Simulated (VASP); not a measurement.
**Geometry relaxation of Si**

System: Si (2 atoms in the cell).
Method: Kohn-Sham DFT of a periodic cell, PBE, VASP PAW PBE potentials, recommended, no spin polarisation (VASP 6.6.1).

The structure derives from a Materials Project entry. It belongs to a series of runs on one base structure; here: strain = 0.0.

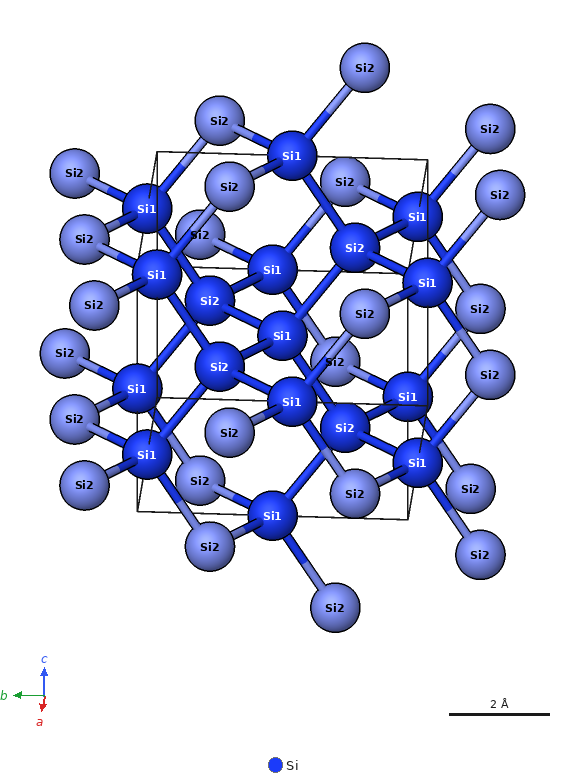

*The input geometry (ball-and-stick view of the cell 4 times as large as that of the calculation, set on its symmetry axes, seen at an oblique angle; neighbours outside the cell are drawn fainter; atoms are numbered from 1 in the order of the input).*

## Results in brief

```tsv
quantity	value
outcome	converged
space group (tolerance 0.01 Å)	Fd-3m (227)
electrons treated	8
free energy	−10.8439 eV
Fermi energy	6.049 eV
gap on the k-point mesh	0.63 eV
pressure	1.26 GPa
final volume	40.33 Å³
largest force (length of the vector)	under 0.001 eV/Å
hardware	1 thread of Intel Xeon (Sapphire Rapids), 256 GiB of memory available, shared host
wall time	8.7 s
peak memory	0.15 GiB
```

## INCAR
```
PREC     = Accurate       # precision mode
ENCUT    = 520            # plane-wave cutoff, eV
EDIFF    = 1E-7           # SCF threshold, eV
ISMEAR   = -1             # smearing method
SIGMA    = 0.05           # smearing width, eV
LREAL    = False          # projectors in reciprocal space
LASPH    = True           # aspherical terms in the spheres
NELM     = 100            # most SCF steps
ALGO     = Fast           # electronic algorithm
ISIF     = 2              # what is computed and relaxed
LWAVE    = False          # write WAVECAR
LCHARG   = False          # write CHGCAR
GGA      = PE             # functional
IBRION   = 2              # ionic algorithm
NSW      = 60             # ionic steps
EDIFFG   = -0.01          # ionic threshold
```

## KPOINTS
```
regular mesh
0
Gamma
  8 8 8
```

## POSCAR
```
Si
1.0
    0.0000000000      2.7218511865      2.7218511865
    2.7218511865      0.0000000000      2.7218511865
    2.7218511865      2.7218511865      0.0000000000
Si
2
Direct
    0.5000000000      0.5000000000      0.5000000000
    0.7500000000      0.7500000000      0.7500000000
```

Run as:
```bash
cat potpaw_PBE.64/Si/POTCAR > POTCAR
mpirun -np 1 vasp_std > vasp.out
```

## OSZICAR
```
N       E                     dE             d eps       ncg     rms          rms(c)
DAV:   1     0.100412630300E+02    0.10041E+02   -0.33291E+03   464   0.801E+02
DAV:   2    -0.107400717227E+02   -0.20781E+02   -0.20344E+02   712   0.886E+01
DAV:   3    -0.110194912236E+02   -0.27942E+00   -0.27942E+00   624   0.131E+01
DAV:   4    -0.110205739002E+02   -0.10827E-02   -0.10827E-02   768   0.897E-01
DAV:   5    -0.110205746895E+02   -0.78931E-06   -0.78978E-06   600   0.202E-02    0.484E+00
RMM:   6    -0.108982137283E+02    0.12236E+00   -0.48364E-02   464   0.137E+00    0.294E+00
RMM:   7    -0.108419363639E+02    0.56277E-01   -0.11279E-01   471   0.224E+00    0.187E-01
RMM:   8    -0.108435939025E+02   -0.16575E-02   -0.76760E-03   464   0.714E-01    0.726E-02
RMM:   9    -0.108438166009E+02   -0.22270E-03   -0.15438E-03   466   0.295E-01    0.799E-02
RMM:  10    -0.108438757602E+02   -0.59159E-04   -0.28249E-04   464   0.144E-01    0.253E-02
RMM:  11    -0.108438890958E+02   -0.13336E-04   -0.79940E-05   464   0.779E-02    0.129E-02
RMM:  12    -0.108438903519E+02   -0.12561E-05   -0.11492E-05   473   0.318E-02    0.248E-02
RMM:  13    -0.108438891186E+02    0.12332E-05   -0.40845E-06   464   0.180E-02    0.161E-02
RMM:  14    -0.108438893858E+02   -0.26716E-06   -0.80758E-07   440   0.884E-03    0.127E-02
RMM:  15    -0.108438894221E+02   -0.36297E-07   -0.20232E-07   346   0.419E-03
   1 F= -.10843889E+02 E0= -.10843877E+02  d E =-.108439E+02
```

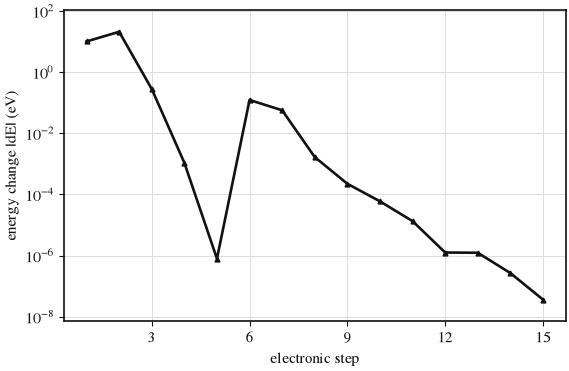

*Convergence of the self-consistent field: energy change |dE| against the electronic step.*

It takes 15 electronic steps. The density is held fixed in the first few steps, and dE rises again when its update begins.

## Parts of OUTCAR
```
PREC = Accurate
   ENCUT = 520
   EDIFF = 1E-7
   ISMEAR = -1
   LREAL = False
   LASPH = True
   NELM = 100
   ISIF = 2
   GGA = PE
   IBRION = 2
   NSW = 60
   EDIFFG = -0.01

 ion  position               nearest neighbor table
   1  0.500  0.500  0.500-   2 2.36   2 2.36   2 2.36   2 2.36
   2  0.750  0.750  0.750-   1 2.36   1 2.36   1 2.36   1 2.36

  LATTYP: Found a face centered cubic cell.
 ALAT       =     5.4437023730

  Lattice vectors:

 A1 = (   0.0000000000,   2.7218511865,   2.7218511865)
 A2 = (   2.7218511865,   0.0000000000,   2.7218511865)
 A3 = (   2.7218511865,   2.7218511865,   0.0000000000)

Analysis of symmetry for initial positions (statically):
=====================================================================
 Subroutine PRICEL returns:
 Original cell was already a primitive cell.

 Routine SETGRP: Setting up the symmetry group for a
 face centered cubic supercell.

 Subroutine GETGRP returns: Found 48 space group operations
 (whereof 24 operations were pure point group operations)
 out of a pool of 48 trial point group operations.

The static configuration has the point symmetry T_d .
 The point group associated with its full space group is O_h .

Analysis of symmetry for dynamics (positions and initial velocities):
=====================================================================
 Subroutine PRICEL returns:
 Original cell was already a primitive cell.

 Routine SETGRP: Setting up the symmetry group for a
 face centered cubic supercell.

 Subroutine GETGRP returns: Found 48 space group operations
 (whereof 24 operations were pure point group operations)
 out of a pool of 48 trial point group operations.

The dynamic configuration has the point symmetry T_d .
 The point group associated with its full space group is O_h .

 Subroutine INISYM returns: Found 48 space group operations
 (whereof 24 operations are pure point group operations),
 and found     1 'primitive' translations

----------------------------------------------------------------------------------------

                                     Primitive cell

  volume of cell :      40.3295

  direct lattice vectors                    reciprocal lattice vectors
     0.000000000  2.721851186  2.721851186    -0.183698507  0.183698507  0.183698507
     2.721851186  0.000000000  2.721851186     0.183698507 -0.183698507  0.183698507
     2.721851186  2.721851186  0.000000000     0.183698507  0.183698507 -0.183698507

  length of vectors
     3.849278863  3.849278863  3.849278863     0.318175148  0.318175148  0.318175148

  position of ions in fractional coordinates (direct lattice)
     0.500000000  0.500000000  0.500000000
     0.750000000  0.750000000  0.750000000

  ion indices of the primitive-cell ions
   primitive index   ion index
                 1           1
                 2           2

----------------------------------------------------------------------------------------

 KPOINTS: regular mesh

Automatic generation of k-mesh.
 Grid dimensions read from file:
 generate k-points for:    8    8    8

 Generating k-lattice:

  Cartesian coordinates                     Fractional coordinates (reciprocal lattice)
    -0.022962313  0.022962313  0.022962313     0.125000000  0.000000000  0.000000000
     0.022962313 -0.022962313  0.022962313     0.000000000  0.125000000  0.000000000
     0.022962313  0.022962313 -0.022962313     0.000000000  0.000000000  0.125000000

  Length of vectors
     0.039771893  0.039771893  0.039771893

  Shift w.r.t. Gamma in fractional coordinates (k-lattice)
     0.000000000  0.000000000  0.000000000

 Subroutine IBZKPT returns following result:
 ===========================================

 Found     29 irreducible k-points:

 Following reciprocal coordinates:
            Coordinates               Weight
  0.000000  0.000000  0.000000      1.000000
  0.125000  0.000000  0.000000      8.000000
  0.250000  0.000000  0.000000      8.000000
  0.375000  0.000000  0.000000      8.000000
  0.500000  0.000000  0.000000      4.000000
  0.125000  0.125000  0.000000      6.000000
  0.250000  0.125000  0.000000     24.000000
  0.375000  0.125000  0.000000     24.000000
  0.500000  0.125000  0.000000     24.000000
 -0.375000  0.125000  0.000000     24.000000
 -0.250000  0.125000  0.000000     24.000000
 -0.125000  0.125000  0.000000     12.000000
  0.250000  0.250000  0.000000      6.000000
  0.375000  0.250000  0.000000     24.000000
  0.500000  0.250000  0.000000     24.000000
 -0.375000  0.250000  0.000000     24.000000
 -0.250000  0.250000  0.000000     12.000000
  0.375000  0.375000  0.000000      6.000000
  0.500000  0.375000  0.000000     24.000000
 -0.375000  0.375000  0.000000     12.000000
  0.500000  0.500000  0.000000      3.000000
  0.375000  0.250000  0.125000     24.000000
  0.500000  0.250000  0.125000     48.000000
 -0.375000  0.250000  0.125000     24.000000
 [... further k-points ...]
   k-points           NKPTS =     29   k-points in BZ     NKDIM =     29   number of bands    NBANDS=      8
   number of dos      NEDOS =    301   number of ions     NIONS =      2
   total plane-waves  NPLWV =  27000
   dimension x,y,z NGX =    30 NGY =   30 NGZ =   30
   dimension x,y,z NGXF=    60 NGYF=   60 NGZF=   60
   ions per type =               2
   NGX,Y,Z   is equivalent  to a cutoff of  12.96, 12.96, 12.96 a.u.
   NGXF,Y,Z  is equivalent  to a cutoff of  25.91, 25.91, 25.91 a.u.
 SYSTEM =  unknown system
   PREC   = accura    normal or accurate (medium, high low for compatibility)
   ISTART =      0    job   : 0-new  1-cont  2-samecut
   ICHARG =      2    charge: 1-file 2-atom 10-const
   ISPIN  =      1    spin polarized calculation?
   LNONCOLLINEAR =      F non collinear calculations
   LSORBIT =      F    spin-orbit coupling
   LASPH  =      T    aspherical Exc in radial PAW
   ENCUT  =  520.0 eV  38.22 Ry    6.18 a.u.   7.16  7.16  7.16*2*pi/ulx,y,z
   NELM   =    100;   NELMIN=  2; NELMDL= -5     # of ELM steps
   EDIFF  = 0.1E-06   stopping-criterion for ELM
   LREAL  =      F    real-space projection
   EDIFFG = -.1E-01   stopping-criterion for IOM
   NSW    =     60    number of steps for IOM
   IBRION =      2    ionic relax: 0-MD 1-quasi-New 2-CG
   NFREE  =      1    steps in history (QN), initial steepest desc. (CG)
   ISIF   =      2    stress and relaxation
   ISYM   =      2    0-nonsym 1-usesym 2-fastsym
   POTIM  = 0.5000    time-step for ionic-motion
   TEBEG  =    0.0;   TEEND  =   0.0 temperature during run
   PSTRESS=    0.0 pullay stress
   NELECT =       8.0000    total number of electrons
   NUPDOWN=      -1.0000    fix difference up-down
   EMIN   =  10.00;   EMAX   =-10.00  energy-range for DOS
   EFERMI =   0.00;   METHOD = LEGACY
   ISMEAR =    -1;   SIGMA  =   0.05  broadening in eV -4-tet -1-fermi 0-gaus
   EFERMI_NEDOS =   21; number of points for ismear=-14 and -15
   IALGO  =     68    algorithm
   IMIX   =      4    mixing-type and parameters
     AMIX     =   0.40;   BMIX     =  1.00
     AMIX_MAG =   1.60;   BMIX_MAG =  1.00
  volume/ion in A,a.u.               =      20.16       136.08
  Fermi-wavevector in a.u.,A,eV,Ry     =   0.954766  1.804247 12.402783  0.911579
  Thomas-Fermi vector in A             =   2.083543
   LORBIT       =      0    0 simple, 1 ext, 2 COOP (PROOUT), +10 PAW based schemes
   GGA     = PE    functional components
   LHFCALC =     F    Hartree Fock is set to
   AEXX    =    0.0000 exact exchange contribution
   IVDW    =     0    specifies the selected vdW correction
   LEPSILON=     F    determine dielectric tensor
   LRPA    =     F    only Hartree local field effects (RPA)
 conjugate gradient relaxation of ions
 non-spin polarized calculation
 RMM-DIIS sequential band-by-band and
  energy-cutoff  :      520.00
  volume of cell :       40.33
 maximum number of plane-waves:      1106
 NGX is ok and might be reduce to    30
   NGX = 15   NGY = 15   NGZ = 15

 number of electron       8.0000001 magnetization

 Free energy of the ion-electron system (eV)
  ---------------------------------------------------
  ext. energy  EPLUGINS =         0.00000000
  ---------------------------------------------------
  free energy    TOTEN  =       -10.84388942 eV

  energy without entropy =      -10.84386393  energy(sigma->0) =      -10.84387668

 E-fermi :   6.0486     XC(G=0):  -9.3800     alpha+bet :-11.8943

 val. band max:        5.7550697701   @ k =   0.0000   0.0000   0.0000
 cond. band min:       6.3829322809   @ k =   0.3750   0.3750   0.0000
 fundamental gap:      0.6278625108
 Fermi energy:         6.0486466439

 k-point     1 :       0.0000    0.0000    0.0000
  band No.  band energies     occupation
      1      -6.1534      2.00000
      2       5.7551      1.99438
      3       5.7551      1.99438
      4       5.7551      1.99438
      5       8.3172      0.00000
      6       8.3172      0.00000
      7       8.3172      0.00000
      8       9.0464      0.00000

 k-point     2 :       0.1250    0.0000    0.0000
  band No.  band energies     occupation
      1      -5.9505      2.00000
      2       4.1605      2.00000
      3       5.4687      1.99998
      4       5.4687      1.99998
      5       8.2393      0.00000
      6       8.7383      0.00000
      7       8.7383      0.00000
      8      10.4081      0.00000

 k-point     3 :       0.2500    0.0000    0.0000
  band No.  band energies     occupation
      1      -5.3587      2.00000
      2       1.8441      2.00000
      3       5.0011      2.00000
      4       5.0011      2.00000
      5       7.7621      0.00000
      6       9.2561      0.00000
      7       9.2561      0.00000
      8      12.6363      0.00000

 k-point     4 :       0.3750    0.0000    0.0000
  band No.  band energies     occupation
      1      -4.4716      2.00000
      2      -0.1633      2.00000
      3       4.6758      2.00000
      4       4.6758      2.00000
      5       7.3982      0.00000
      6       9.2069      0.00000
      7       9.2069      0.00000
      8      13.6244      0.00000

 k-point     5 :       0.5000    0.0000    0.0000
  band No.  band energies     occupation
      1      -3.8401      2.00000
      2      -1.1772      2.00000
      3       4.5645      2.00000
      4       4.5645      2.00000
      5       7.2701      0.00000
      6       9.0982      0.00000
      7       9.0982      0.00000
      8      13.4753      0.00000

 [... the levels of 18 k-points are left out ...]

 k-point    24 :      -0.3750    0.2500    0.1250
  band No.  band energies     occupation
      1      -3.3044      2.00000
      2      -1.0016      2.00000
      3       2.3286      2.00000
      4       3.6143      2.00000
      5       8.8087      0.00000
      6       8.8920      0.00000
      7      11.6448      0.00000
      8      12.8746      0.00000

 [... further k-points ...]

------------------------ aborting loop because EDIFF is reached ----------------------------------------

  FORCE on cell =-STRESS in cart. coord.  units (eV):
  Direction    XX          YY          ZZ          XY          YZ          ZX
  --------------------------------------------------------------------------------------
  -------------------------------------------------------------------------------------
  Total        0.3173142      0.3173142      0.3173142      0.0000000      0.0000000      0.0000000
  in kB       12.6059904     12.6059904     12.6059904      0.0000000      0.0000000      0.0000000
  external PRESSURE =      12.6059904 kB  Pullay stress =       0.0000000 kB

 VOLUME and BASIS-vectors are now :
 -----------------------------------------------------------------------------
  energy-cutoff  :      520.00
  volume of cell :       40.33
      direct lattice vectors                 reciprocal lattice vectors
     0.000000000  2.721851186  2.721851186    -0.183698507  0.183698507  0.183698507
     2.721851186  0.000000000  2.721851186     0.183698507 -0.183698507  0.183698507
     2.721851186  2.721851186  0.000000000     0.183698507  0.183698507 -0.183698507

 POSITION                                       TOTAL-FORCE (eV/Angst)
 -----------------------------------------------------------------------------------
      2.72185      2.72185      2.72185         0.000000      0.000000     -0.000000
      4.08278      4.08278      4.08278        -0.000000     -0.000000      0.000000
 -----------------------------------------------------------------------------------
    total drift:                                0.000000     -0.000000     -0.000000

  FREE ENERGIE OF THE ION-ELECTRON SYSTEM (eV)
  ---------------------------------------------------
  free  energy   TOTEN  =       -10.8438894221 eV

  energy  without entropy=      -10.8438639348  energy(sigma->0) =      -10.84387668

 reached required accuracy - stopping structural energy minimisation
```

## CONTCAR
```
Si
   1.00000000000000
     0.0000000000000000    2.7218511864999999    2.7218511864999999
     2.7218511864999999    0.0000000000000000    2.7218511864999999
     2.7218511864999999    2.7218511864999999    0.0000000000000000
  Si
     2
Direct
     0.5000000000000000    0.5000000000000000    0.5000000000000000
     0.7500000000000000    0.7500000000000000    0.7500000000000000

  0.00000000E+00  0.00000000E+00  0.00000000E+00
  0.00000000E+00  0.00000000E+00  0.00000000E+00
```
